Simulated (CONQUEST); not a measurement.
**Energy of SbAs along an even scaling of the cell**

System: SbAs (R3m, 12 atoms in the cell).
Method: Kohn-Sham DFT of a periodic cell, PBE, PseudoDojo NC PBE, no spin polarisation (CONQUEST 1.3).

The 7 runs differ only in the geometry, by an even scaling of the cell at fixed fractional positions. The structure derives from a Materials Project entry.

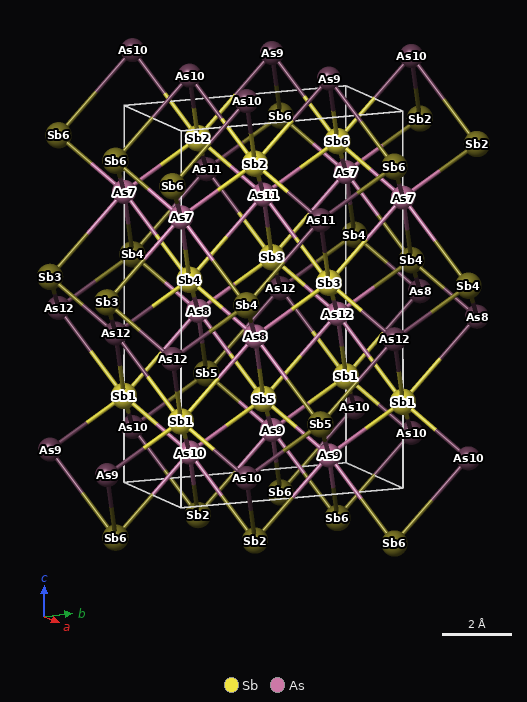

Figure 1. The structure of run 4 (ball-and-stick view of the cell of the calculation, seen slightly off an axis; neighbours outside the cell are drawn fainter; atoms are numbered from 1 in the order of the input).

## Input of run 4
```
IO.Title SbAs
IO.Coordinates coords.dat
IO.FractionalAtomicCoords T
IO.Iprint 2
IO.Iprint_init 1
General.NumberOfSpecies 2
General.PseudopotentialType hamann
AtomMove.TypeOfRun static
AtomMove.FullStress T
Grid.PointsAlongX 40
Grid.PointsAlongY 72
Grid.PointsAlongZ 108
DM.SolutionMethod diagon
Diag.MPMesh T
Diag.GammaCentred T
Diag.MPMeshX 6
Diag.MPMeshY 3
Diag.MPMeshZ 2
Diag.kT 0.00183747
minE.SCTolerance 1e-6
SC.MaxIters 100
IO.AtomChargeOutput T
%block ChemicalSpeciesLabel
1 121.750 Sb
2 74.920 As
%endblock
```

Command:
```bash
Conquest
```

Lattice vectors (Å) and fractional positions of run 4:
```
   4.065428    0.000000    0.000000
   0.000000    7.041528    0.000000
   0.000000    0.000000   11.149783
Sb  0.000000  0.000000  0.229098
Sb  0.000000  0.333333  0.895765
Sb  0.000000  0.666667  0.562432
Sb  0.500000  0.166667  0.562432
Sb  0.500000  0.500000  0.229098
Sb  0.500000  0.833333  0.895765
As  0.000000  0.000000  0.770900
As  0.000000  0.333333  0.437566
As  0.000000  0.666667  0.104233
As  0.500000  0.166667  0.104233
As  0.500000  0.500000  0.770900
As  0.500000  0.833333  0.437566
```

Run 6 has the same physical settings and fractional positions; its lattice vectors (Å) are:
```
   4.118927    0.000000    0.000000
   0.000000    7.134191    0.000000
   0.000000    0.000000   11.296507
```

## Results, with one run withheld

```csv
run,volume per atom (Å³),"free energy per atom, from the lowest run given (meV)",pressure (GPa)
1,25.003,51.25,7.05
2,25.535,30.79,5.30
3,26.067,15.63,3.74
4,26.599,5.50,2.32
5,27.131,0.00,0.96
6,27.663,?,?
7,28.194,0.79,−1.21
```

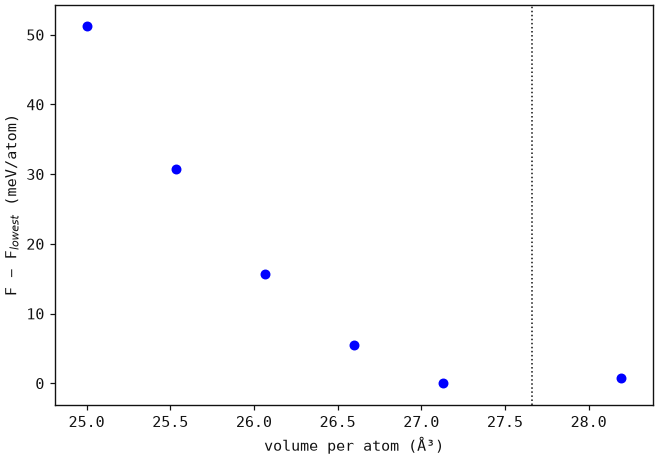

Figure 2. Free energy per atom of the runs given; the dotted line marks run 6.

What should run 6 give?

A cubic polynomial in V^(−2/3) (the Birch–Murnaghan form), fitted to the 6 runs given, misses them by at most 0.05 meV per atom. With x = V^(−2/3) − 0.11282 Å⁻², it reads F = 8.9742 + 6332.1 x + 9.5002e+05 x² − 1.1545e+06 x³ (meV per atom). At run 6 it gives −1.50 meV per atom, and the run itself gives −1.36. The slope of the fit gives a pressure −dF/dV of −0.15 GPa there, and the run prints −0.13 GPa. The fit has its minimum at 27.595 Å³ per atom, where V d²F/dV² gives 59.5 GPa. Cell shape and fractional positions are held, so this is the stiffness under even scaling; the relaxed bulk modulus wasn't computed.

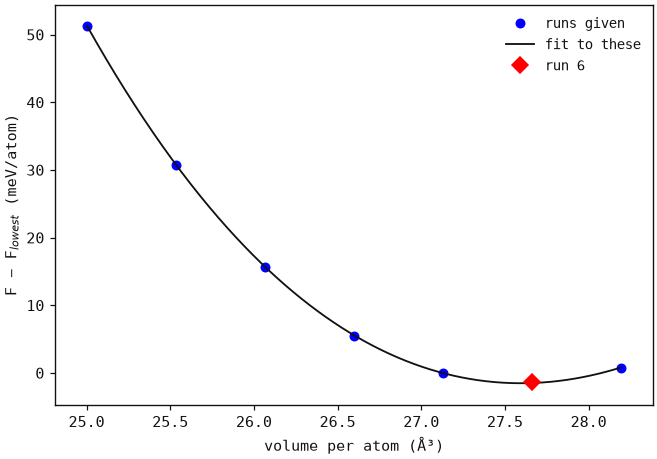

Figure 3. The fit and the withheld run.

## Some lines of the output (run 6)
```
[...]
          DFT Total Energy                 :     -1181.983853067864402 Ha
          Free Energy (E-TS)               :     -1182.010781002241629 Ha
          DFT Total Energy                 :     -1182.002509839559025 Ha
          Free Energy (E-TS)               :     -1182.008145427533009 Ha
          DFT Total Energy                 :     -1182.006076924491026 Ha
          Free Energy (E-TS)               :     -1182.007466052501059 Ha
          DFT Total Energy                 :     -1182.007122210401803 Ha
          Free Energy (E-TS)               :     -1182.007462410105745 Ha
          DFT Total Energy                 :     -1182.007127408599899 Ha
          Free Energy (E-TS)               :     -1182.007461732647698 Ha
          DFT Total Energy                 :     -1182.007127157552532 Ha
      | Free Energy as E-TS      =     -1182.007461732647698 Ha
      |* DFT total energy        =     -1182.007127157552532 Ha
    force: Average pressure:     -0.12519257 GPa
```

Notes: With a small basis of atomic orbitals these values can differ much from converged plane-wave results.

Run times: 7 timed runs behind this (PBE equation of state) needed 90 s to 1.7 min of wall time each (median 99 s), on one thread of Intel Xeon Platinum 8488C (Sapphire Rapids). The hosts were shared with other jobs.
